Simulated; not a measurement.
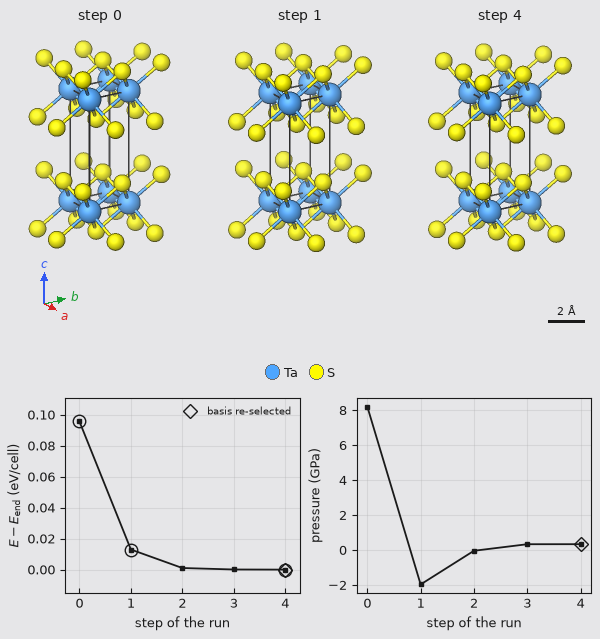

Frames of a relaxation of a crystal of TaS2 (built on the TaS2-type type), marked on the history of the run. Style: ball-and-stick. Shown: the cell of the calculation, slightly off an axis.

Case: volume 20.174 Å^3/atom.

Theory: DFT r2SCAN, scalar-relativistic, plane waves, PAW. (plane-wave cutoff 500 eV; k-point mesh 12 × 12 × 6; occupations gaussian; smearing width 0.05 eV; collinear spin; cell relaxed at fixed volume; force threshold 0.04 eV/Å; at most 40 steps)

> Describe the path.

The energy falls by 95.7 meV per cell of the calculation in 3 accepted moves (4 points after the start). The largest force component goes from 1.1 to 0.0066 eV/Å. The pressure goes from 8.21 to 0.34 GPa. At 1 point the geometry stayed and the basis and grid were re-selected for the new cell (energy shift of 0.1 meV per cell of the calculation at most each time). The largest moves relative to the cell, 0.086 Å, are those of S atoms. Ta stays in place. The drawn cell changes at constant volume: a = b 3.320 → 3.378 Å (+1.7 %), c 6.339 → 6.126 Å (−3.4 %). Some distances before and after: Ta–Ta 3.320 → 3.378 Å, S–Ta 2.421 → 2.469 Å. The space group stays P-3m1 (No. 164). The program noted that the starting moments weren't kept. Cost: 40 s on 4 threads of Arm Neoverse V2 (shared host), peak memory 0.66 GiB. From step 0 to 1: S atoms move most (0.11 Å), energy −82.7 meV per cell of the calculation. From step 1 to 4: S atoms move most (0.03 Å), energy −13.0 meV per cell of the calculation.

| step | E − E(0), meV/atom | largest force component, eV/Å | pressure, GPa | note |
| --- | --- | --- | --- | --- |
| 0 | 0.00 | 1.1058 | 8.21 |  |
| 1 | -27.57 | 0.4568 | -1.96 |  |
| 2 | -31.55 | 0.0036 | -0.04 |  |
| 3 | -31.87 | 0.0063 | 0.34 |  |
| 4 | -31.89 | 0.0066 | 0.34 | same geometry, new basis |

Limits of the set-up: layers or molecules are held without a dispersion correction, so their spacing is unreliable.
